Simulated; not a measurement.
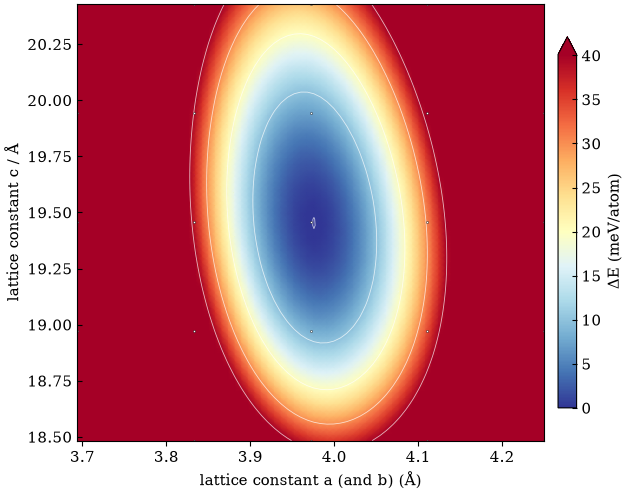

AlGaAs2 (R3m, No. 160; 4 atoms in the cell). The energy is mapped over the lattice constants a and c of the conventional cell. First axis: lattice constant a (and b). Second axis: lattice constant c. Nothing is relaxed (fractional coordinates fixed). The grid has 5 × 5 points. Points are written as (first, second). Energies: meV/atom, counted from the lowest grid point. The band gap closes in part of the range. Method: DFT LDA, scalar-relativistic, plane waves, PAW. Settings: cutoff 420 eV, k-mesh 9×9×9, gaussian smearing 0.05 eV, no spin polarisation.

Drawn: a smooth colour map with a few white contour lines, dots at the grid points, one colour for all values above the top of the scale. Between grid points the surface is interpolated.

Question: Estimate the position of the minimum and the force constants in these coordinates.

Answer: The interpolated minimum is at lattice constant a (and b) ≈ 3.972 Å, lattice constant c ≈ 19.46 Å. The curvatures there are about 14 eV/Å² and 0.26 eV/Å², with a cross term of about 0.31 eV/Å² (per cell of 4 atoms). Round the minimum the valley is somewhat tilted: raising lattice constant a (and b) shifts the best value of lattice constant c downwards (coupling k₁₂/√(k₁₁k₂₂) about 0.2).

PAW datasets: the set soft_1.

Cost: the run behind this (4 atoms in its input) took 18 min of wall time on one thread of Arm Neoverse N1. The command was `dft run input.yaml --threads 1 --pin off --max-ram 2048MiB --backend cpu --events-out ev --progress --plain --runs-dir out`. The host was shared, and the program was a development build.
